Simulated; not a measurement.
Run report: W, geometry relaxation (part 1 of 2)

- system: W (2 atoms in the cell)
- method: DFT r2SCAN, scalar-relativistic, plane waves, PAW

The structure derives from an entry of the Crystallography Open Database. The run did not end well. It belongs to a series of runs on one base structure; here: all atoms moved at random, sigma 0.02 A a component; relaxed back. Figures and captions count atoms from 1; the log counts them from 0 in places.

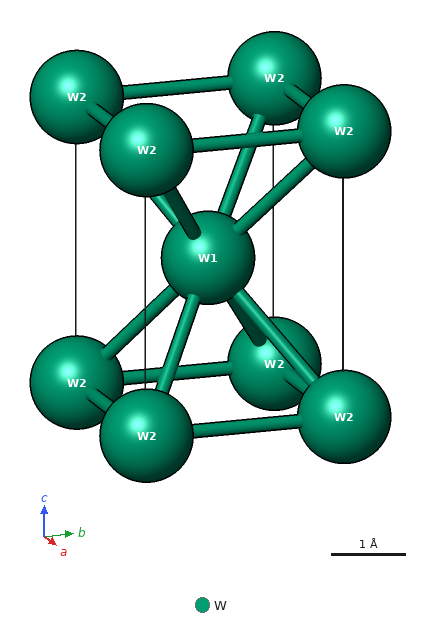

Fig. 1: The starting structure (ball-and-stick view of the cell of the calculation, seen slightly off an axis; atoms are numbered from 1 in the order of the input). An atom can appear more than once, as a periodic image.

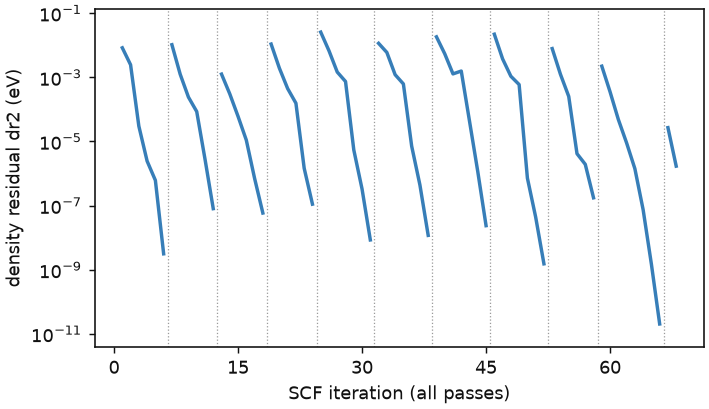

Fig. 2: Convergence of the self-consistent field: density residual dr2 against the SCF iteration. Dotted lines part the SCF passes that the log prints in full.

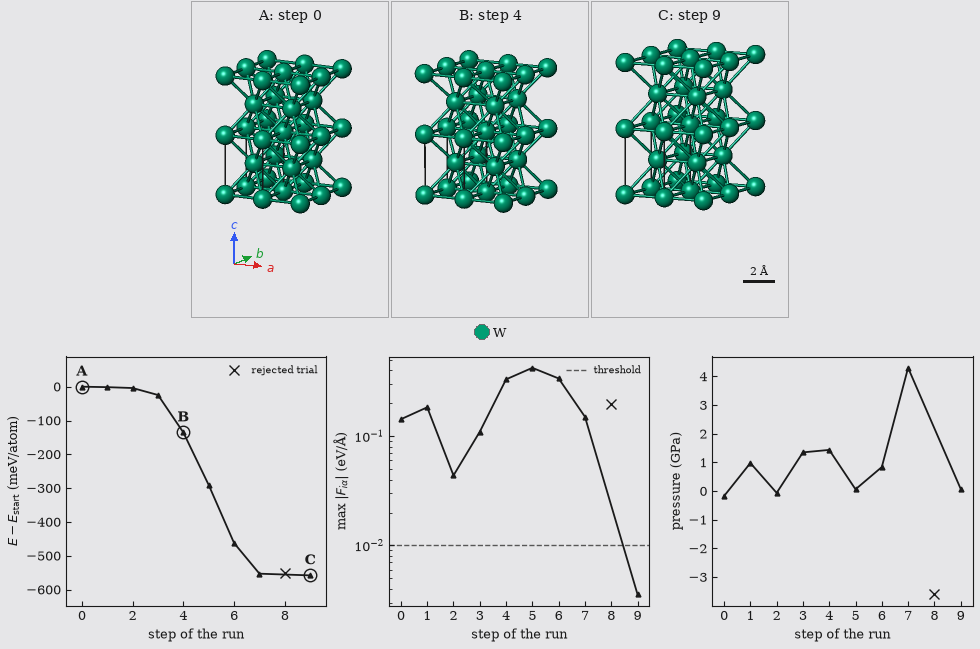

Fig. 3: Frames of the relaxation (ball-and-stick view of the cell of the calculation, repeated 2 × 2 × 2, seen at an oblique angle) above the curves, on which the letters mark them (the first geometry is step 0 here and step 1 in the log).

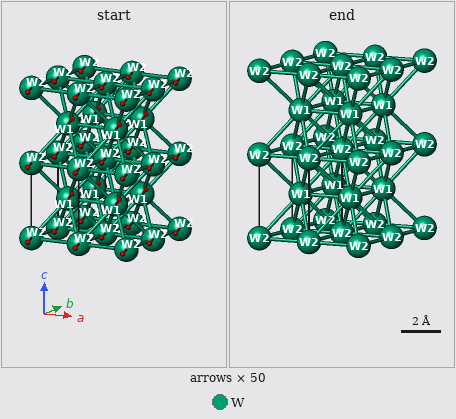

Fig. 4: Before (left) and after (right) the relaxation, at one scale (ball-and-stick view of the cell of the calculation, repeated 2 × 2 × 2, seen at an oblique angle). The red arrows give the displacements (without the part carried along by the change of the cell), magnified 50 times. The run was cut off at its time limit before it had confirmed the relaxation, so the last structure need not be the relaxed one. The largest moves relative to the cell, 0.019 Å, are those of W1 and W2. The drawn cell changes as follows: a 2.841 → 2.746 Å (−3.3 %), b 2.841 → 2.743 Å (−3.4 %), c 4.017 → 4.478 Å (+11.5 %), γ 90.0° → 70.6°; the volume changes by −1.8 %. Distances before and after: W1–W2 2.825 → 3.168 Å, W1–W1 2.841 → 2.743 Å. The space group (tolerance 0.01 Å) goes from P2_1/m (No. 11) to Im-3m (No. 229). After 9 geometry steps the energy has fallen by 558 meV per atom. Largest force component: 0.14 eV/Å at the start, 0.0036 eV/Å at the end. Pressure: −0.17 GPa at the start and 0.08 GPa at the end. The line search rejected the trial step at point 8 (counted from 0) and went back. (Atoms are counted from 1 in the order of the input.)

The input that produced these results follows, with the program's output.

Input:
```yaml
crystal:
  lattice:
    - [0.0, -2.0085763245, -2.0085763245]
    - [0.0, 2.0085763245, -2.0085763245]
    - [4.0171526489, 0.0, 0.0]
  atoms:
    - { symbol: W, position: [0.5026754348, 0.4928645734, 0.4994848928] }
    - { symbol: W, position: [-0.0026754348, 0.0071354266, 0.0005151072] }
basis:
  ecutwfc: 500
kpoints:
  mp_grid: { grid: [12, 12, 8] }
hamiltonian:
  xc: r2scan
scf:
  occupations: { method: gaussian, width: 0.15 }
output:
  forces: true
  stress: true
  eigenvalues: true
relax:
  adjacent_minimum: "off"
  f_tol: 0.01
  max_steps: 80
  cell: { stress_tol: 0.1 }
```

Command:
```bash
dft run input.yaml --threads 1 --pin off --max-ram 2560MiB --backend cpu --events-out ev --progress --plain --runs-dir out
```

Output:
```
Engine: dft, x86_64-unknown-linux-gnu
Pseudopotentials: kind: paw
Pseudopotential: W, paw, valence charge 14, recommended cutoff 500 eV (meta_gga), W.paw
Functional definition: r2SCAN
  parameter k0 = 0.174
  parameter k1 = 0.065
  parameter a1 = 4.9479
  exchange = r2scan_x(k0 = k0, k1 = k1, a1 = a1)
  correlation = r2scan_c
Crystal: 2 atoms, lattice volume = 32.413 Å³
Basis set: ecut = 500 eV, 823 PW (Γ), exchange–correlation on 96×96×120 points (64 copies of the dense FFT grid, shifted against one another)
Bands: 18, of which v1, the nominal top of the filled ones, is band 14 counted from 1 (13 counted from 0)
Symmetry: 2 space group operations
Space group: P-1 (ITA 2), of the structure as read, at distance tolerance 3.2e-5 Å
k-points: 580 of 1152
Non-local potential: W, projectors of the file, l = 0: 3, l = 1: 2, l = 2: 2, l = 3: 1
PAW form: soft (Blöchl's): semilocal exchange-correlation on the pseudo side does not see the compensation charge
PAW frozen core: W, regenerated for the run's functional (the file was generated under x = pbe(κ = 0.804, μ = 0.2195149727645171), c = pbe(β = 0.06672455060314922))
PAW one-centre angular grid: W, 590 points (default); XC on 160 Gauss nodes
Initial density: superposition of atomic densities (neutral atoms: chi_scale 0, normalization atom), corrected by the library's trained network
Initial wavefunctions: pseudopotential atomic-orbital guess
Functional: x = r2scan, c = r2scan; τ floored in thin density (d = 2e-4 eV/Å³)
SCF iter   1: F=—  HF=-20793.464394 eV  |F-HF|=—  |Δ(HF+E_count)|=         —  Δρ=6.72e-3  dr2=8.33e-3  dr2_τ=8.83e-2  ethr=1.77e-3  ⟨swp⟩=5.0  Hψ=46466  notcnv=0
preconditioner: auto → none  [metal: Δε(μ)=0.023 eV  Ē_g=5.549 eV  σ=0.150 eV  W_gap=0.09  n_scr=6 (ndim 8)  ℏωp=22.6 eV  f_vac=0.000  D(μ)=2.50/eV (n_scr^D=28)  sad-step TF]
SCF iter   2: F=—  HF=-20793.489347 eV  |F-HF|=—  |Δ(HF+E_count)|=   2.50e-2  Δρ=3.99e-3  dr2=2.46e-3  dr2_τ=2.56e-4  ethr=2.98e-5  ⟨swp⟩=2.0  Hψ=18607  notcnv=0
SCF iter   3: F=—  HF=-20793.489718 eV  |F-HF|=—  |Δ(HF+E_count)|=   3.71e-4  Δρ=4.23e-4  dr2=3.01e-5  dr2_τ=1.34e-5  ethr=8.78e-6  ⟨swp⟩=2.9  Hψ=18611  notcnv=0
SCF iter   4: F=—  HF=-20793.489720 eV  |F-HF|=—  |Δ(HF+E_count)|=   1.61e-6  Δρ=1.46e-4  dr2=2.45e-6  dr2_τ=6.25e-7  ethr=1.08e-7  ⟨swp⟩=2.1  Hψ=14367  notcnv=0
SCF iter   5: F=—  HF=-20793.489721 eV  |F-HF|=—  |Δ(HF+E_count)|=   1.44e-6  Δρ=3.48e-5  dr2=6.14e-7  dr2_τ=5.80e-8  ethr=8.74e-9  ⟨swp⟩=2.4  Hψ=17718  notcnv=0
SCF iter   6: F=-20793.489721 eV  HF=-20793.489721 eV  |F-HF|=2.18e-10  |Δ(HF+E_count)|=   2.42e-7  Δρ=4.31e-6  dr2=3.14e-9  dr2_τ=8.36e-10  ethr=3.57e-10  ⟨swp⟩=3.2  Hψ=43798  notcnv=0
SCF 1 converged in 6 iterations: F = -20793.489721 eV  dr2 = 3.14e-9
  greatest PAW one-centre occupation: 0.999 electrons in one spin orbital (limit 2), on the W atom at site 1 (counted from 0), in its partial waves of l = 0
relax step   1: F+E_penalty+E_count = -20793.48972112 eV  Δ(F+E_penalty+E_count) = +0.000e0 eV  max|allowed force component| = 1.428e-1 eV/Å  Δτ_max = 0.0000 Å  P = -0.172 GPa  Ω = 32.413 Å³  (6 SCF iters, dr2 threshold 1.00e-7 eV, accepted)
Crystal: 2 atoms, lattice volume = 32.283 Å³
Initial density: handed on by an earlier stage of this run
Initial wavefunctions: those handed on with the density
iter 1 solved again at ethr=3.69e-5 eV; its pass at ethr=3.10e-3 eV (dr2=1.03e-2 eV) is discarded
SCF iter   1: F=—  HF=-20793.416891 eV  |F-HF|=—  |Δ(HF+E_count)|=         —  Δρ=5.75e-3  dr2=1.04e-2  dr2_τ=2.40e-1  ethr=3.69e-5  ⟨swp⟩=1.1  Hψ=55426  notcnv=0
preconditioner: auto → none  [metal: Δε(μ)=0.005 eV  Ē_g=5.593 eV  σ=0.150 eV  W_gap=0.02  n_scr=6 (ndim 8)  ℏωp=22.6 eV  f_vac=0.000  D(μ)=2.46/eV (n_scr^D=28)]
SCF iter   2: F=—  HF=-20793.492151 eV  |F-HF|=—  |Δ(HF+E_count)|=   7.53e-2  Δρ=2.53e-3  dr2=1.25e-3  dr2_τ=1.33e-4  ethr=3.69e-5  ⟨swp⟩=2.0  Hψ=17255  notcnv=0
SCF iter   3: F=—  HF=-20793.492266 eV  |F-HF|=—  |Δ(HF+E_count)|=   1.15e-4  Δρ=1.45e-3  dr2=2.41e-4  dr2_τ=4.53e-5  ethr=4.47e-6  ⟨swp⟩=2.1  Hψ=14782  notcnv=0
SCF iter   4: F=—  HF=-20793.492475 eV  |F-HF|=—  |Δ(HF+E_count)|=   2.10e-4  Δρ=5.43e-4  dr2=8.57e-5  dr2_τ=8.32e-6  ethr=8.61e-7  ⟨swp⟩=2.1  Hψ=16406  notcnv=0
SCF iter   5: F=—  HF=-20793.492477 eV  |F-HF|=—  |Δ(HF+E_count)|=   1.10e-6  Δρ=1.13e-4  dr2=2.84e-6  dr2_τ=4.43e-7  ethr=3.06e-7  ⟨swp⟩=2.0  Hψ=14303  notcnv=0
SCF iter   6: F=-20793.492477 eV  HF=-20793.492477 eV  |F-HF|=1.36e-8  |Δ(HF+E_count)|=   3.76e-7  Δρ=2.18e-5  dr2=8.04e-8  dr2_τ=5.51e-9  ethr=7.14e-10  ⟨swp⟩=4.4  Hψ=52153  notcnv=0
SCF 2 converged in 6 iterations: F = -20793.492477 eV  dr2 = 8.04e-8
relax step   2: F+E_penalty+E_count = -20793.49247691 eV  Δ(F+E_penalty+E_count) = -2.756e-3 eV  max|allowed force component| = 1.836e-1 eV/Å  Δτ_max = 0.0306 Å  P = +0.980 GPa  Ω = 32.283 Å³  energy of the carried Pulay correction = +7.050e-5 eV  (6 SCF iters, dr2 threshold 2.00e-7 eV, accepted)
Crystal: 2 atoms, lattice volume = 32.397 Å³
Basis set: ecut = 500 eV, 825 PW (Γ), exchange–correlation on 96×96×120 points (64 copies of the dense FFT grid, shifted against one another)
iter 1 solved again at ethr=4.50e-6 eV; its pass at ethr=3.10e-3 eV (dr2=1.26e-3 eV) is discarded
SCF iter   1: F=—  HF=-20793.493957 eV  |F-HF|=—  |Δ(HF+E_count)|=         —  Δρ=2.27e-3  dr2=1.26e-3  dr2_τ=7.92e-3  ethr=4.50e-6  ⟨swp⟩=1.0  Hψ=57762  notcnv=0
preconditioner: auto → none  [metal: Δε(μ)=0.002 eV  Ē_g=5.570 eV  σ=0.150 eV  W_gap=0.01  n_scr=6 (ndim 8)  ℏωp=22.6 eV  f_vac=0.000  D(μ)=2.41/eV (n_scr^D=28)]
SCF iter   2: F=—  HF=-20793.497577 eV  |F-HF|=—  |Δ(HF+E_count)|=   3.62e-3  Δρ=1.22e-3  dr2=3.04e-4  dr2_τ=2.06e-5  ethr=4.49e-6  ⟨swp⟩=2.0  Hψ=16830  notcnv=0
SCF iter   3: F=—  HF=-20793.497583 eV  |F-HF|=—  |Δ(HF+E_count)|=   5.92e-6  Δρ=7.51e-4  dr2=6.06e-5  dr2_τ=4.21e-6  ethr=1.09e-6  ⟨swp⟩=2.0  Hψ=14305  notcnv=0
SCF iter   4: F=—  HF=-20793.497621 eV  |F-HF|=—  |Δ(HF+E_count)|=   3.81e-5  Δρ=2.91e-4  dr2=1.10e-5  dr2_τ=8.85e-7  ethr=2.16e-7  ⟨swp⟩=2.4  Hψ=15677  notcnv=0
SCF iter   5: F=—  HF=-20793.497625 eV  |F-HF|=—  |Δ(HF+E_count)|=   4.03e-6  Δρ=5.45e-5  dr2=7.09e-7  dr2_τ=1.89e-8  ethr=3.94e-8  ⟨swp⟩=2.2  Hψ=14803  notcnv=0
SCF iter   6: F=-20793.497625 eV  HF=-20793.497625 eV  |F-HF|=1.56e-8  |Δ(HF+E_count)|=   5.16e-8  Δρ=1.41e-5  dr2=5.87e-8  dr2_τ=1.40e-9  ethr=7.14e-10  ⟨swp⟩=5.8  Hψ=42637  notcnv=0
SCF 3 converged in 6 iterations: F = -20793.497625 eV  dr2 = 5.87e-8
relax step   3: F+E_penalty+E_count = -20793.49762536 eV  Δ(F+E_penalty+E_count) = -5.148e-3 eV  max|allowed force component| = 4.369e-2 eV/Å  Δτ_max = 0.0047 Å  P = -0.062 GPa  Ω = 32.397 Å³  energy of the carried Pulay correction = +8.895e-6 eV  (6 SCF iters, dr2 threshold 2.00e-7 eV, accepted)
Crystal: 2 atoms, lattice volume = 32.296 Å³
Basis set: ecut = 500 eV, 827 PW (Γ), exchange–correlation on 96×96×120 points (64 copies of the dense FFT grid, shifted against one another)
iter 1 solved again at ethr=3.80e-5 eV; its pass at ethr=3.10e-3 eV (dr2=1.06e-2 eV) is discarded
SCF iter   1: F=—  HF=-20793.482589 eV  |F-HF|=—  |Δ(HF+E_count)|=         —  Δρ=7.95e-3  dr2=1.09e-2  dr2_τ=1.33e-1  ethr=3.80e-5  ⟨swp⟩=1.1  Hψ=62147  notcnv=0
preconditioner: auto → none  [metal: Δε(μ)=0.003 eV  Ē_g=5.605 eV  σ=0.150 eV  W_gap=0.01  n_scr=6 (ndim 8)  ℏωp=22.6 eV  f_vac=0.000  D(μ)=2.16/eV (n_scr^D=24)]
SCF iter   2: F=—  HF=-20793.537344 eV  |F-HF|=—  |Δ(HF+E_count)|=   5.48e-2  Δρ=4.26e-3  dr2=1.93e-3  dr2_τ=1.69e-4  ethr=3.80e-5  ⟨swp⟩=2.0  Hψ=17279  notcnv=0
SCF iter   3: F=—  HF=-20793.538520 eV  |F-HF|=—  |Δ(HF+E_count)|=   1.18e-3  Δρ=2.01e-3  dr2=4.46e-4  dr2_τ=3.98e-5  ethr=6.91e-6  ⟨swp⟩=2.6  Hψ=16728  notcnv=0
SCF iter   4: F=—  HF=-20793.538899 eV  |F-HF|=—  |Δ(HF+E_count)|=   3.79e-4  Δρ=4.13e-4  dr2=1.56e-4  dr2_τ=7.24e-6  ethr=1.59e-6  ⟨swp⟩=2.3  Hψ=16558  notcnv=0
SCF iter   5: F=—  HF=-20793.538854 eV  |F-HF|=—  |Δ(HF+E_count)|=   4.53e-5  Δρ=7.74e-5  dr2=1.46e-6  dr2_τ=3.15e-7  ethr=5.57e-7  ⟨swp⟩=2.0  Hψ=14660  notcnv=0
SCF iter   6: F=-20793.538854 eV  HF=-20793.538854 eV  |F-HF|=3.32e-8  |Δ(HF+E_count)|=   1.93e-8  Δρ=2.68e-5  dr2=1.11e-7  dr2_τ=9.25e-9  ethr=7.14e-10  ⟨swp⟩=7.0  Hψ=49878  notcnv=0
SCF 4 converged in 6 iterations: F = -20793.538854 eV  dr2 = 1.11e-7
relax step   4: F+E_penalty+E_count = -20793.53885385 eV  Δ(F+E_penalty+E_count) = -4.123e-2 eV  max|allowed force component| = 1.097e-1 eV/Å  Δτ_max = 0.0206 Å  P = +1.351 GPa  Ω = 32.296 Å³  energy of the carried Pulay correction = +6.353e-5 eV  (6 SCF iters, dr2 threshold 2.00e-7 eV, accepted)
Crystal: 2 atoms, lattice volume = 32.348 Å³
Basis set: ecut = 500 eV, 809 PW (Γ), exchange–correlation on 96×96×120 points (64 copies of the dense FFT grid, shifted against one another)
iter 1 solved again at ethr=9.09e-5 eV; its pass at ethr=3.10e-3 eV (dr2=2.54e-2 eV) is discarded
SCF iter   1: F=—  HF=-20793.538580 eV  |F-HF|=—  |Δ(HF+E_count)|=         —  Δρ=1.31e-2  dr2=2.57e-2  dr2_τ=5.04e-1  ethr=9.09e-5  ⟨swp⟩=1.0  Hψ=71374  notcnv=0
preconditioner: auto → none  [metal: Δε(μ)=0.003 eV  Ē_g=5.684 eV  σ=0.150 eV  W_gap=0.01  n_scr=8 (ndim 8)  ℏωp=22.6 eV  f_vac=0.000  D(μ)=1.26/eV (n_scr^D=6)]
SCF iter   2: F=—  HF=-20793.755455 eV  |F-HF|=—  |Δ(HF+E_count)|=   2.17e-1  Δρ=7.46e-3  dr2=6.73e-3  dr2_τ=5.58e-4  ethr=9.09e-5  ⟨swp⟩=2.0  Hψ=19618  notcnv=0
SCF iter   3: F=—  HF=-20793.759330 eV  |F-HF|=—  |Δ(HF+E_count)|=   3.88e-3  Δρ=3.52e-3  dr2=1.46e-3  dr2_τ=1.37e-4  ethr=2.40e-5  ⟨swp⟩=2.6  Hψ=16818  notcnv=0
SCF iter   4: F=—  HF=-20793.760706 eV  |F-HF|=—  |Δ(HF+E_count)|=   1.38e-3  Δρ=8.78e-4  dr2=7.42e-4  dr2_τ=2.97e-5  ethr=5.21e-6  ⟨swp⟩=2.3  Hψ=17049  notcnv=0
SCF iter   5: F=—  HF=-20793.760482 eV  |F-HF|=—  |Δ(HF+E_count)|=   2.24e-4  Δρ=1.53e-4  dr2=5.46e-6  dr2_τ=7.46e-7  ethr=2.65e-6  ⟨swp⟩=2.0  Hψ=14530  notcnv=0
SCF iter   6: F=—  HF=-20793.760483 eV  |F-HF|=—  |Δ(HF+E_count)|=   5.69e-7  Δρ=4.02e-5  dr2=3.29e-7  dr2_τ=3.94e-8  ethr=1.95e-8  ⟨swp⟩=2.2  Hψ=15901  notcnv=0
SCF iter   7: F=-20793.760483 eV  HF=-20793.760483 eV  |F-HF|=4.95e-9  |Δ(HF+E_count)|=   6.20e-8  Δρ=7.74e-6  dr2=8.51e-9  dr2_τ=1.24e-9  ethr=7.14e-10  ⟨swp⟩=5.9  Hψ=44683  notcnv=0
SCF 5 converged in 7 iterations: F = -20793.760483 eV  dr2 = 8.51e-9
relax step   5: F+E_penalty+E_count = -20793.76048278 eV  Δ(F+E_penalty+E_count) = -2.216e-1 eV  max|allowed force component| = 3.307e-1 eV/Å  Δτ_max = 0.0385 Å  P = +1.437 GPa  Ω = 32.348 Å³  energy of the carried Pulay correction = +3.517e-5 eV  (7 SCF iters, dr2 threshold 2.00e-7 eV, accepted)
Crystal: 2 atoms, lattice volume = 32.288 Å³
Basis set: ecut = 500 eV, 815 PW (Γ), exchange–correlation on 96×96×120 points (64 copies of the dense FFT grid, shifted against one another)
iter 1 solved again at ethr=4.07e-5 eV; its pass at ethr=3.10e-3 eV (dr2=1.14e-2 eV) is discarded
```

Run time: the r2SCAN cell relaxation behind this (2 atoms in its input) was stopped at its time limit after 14 min of wall time on one thread of Intel Xeon at 2.5 GHz (Skylake/Cascade Lake), with a peak memory of 0.73 GiB. The host was shared, and the program was a development build.
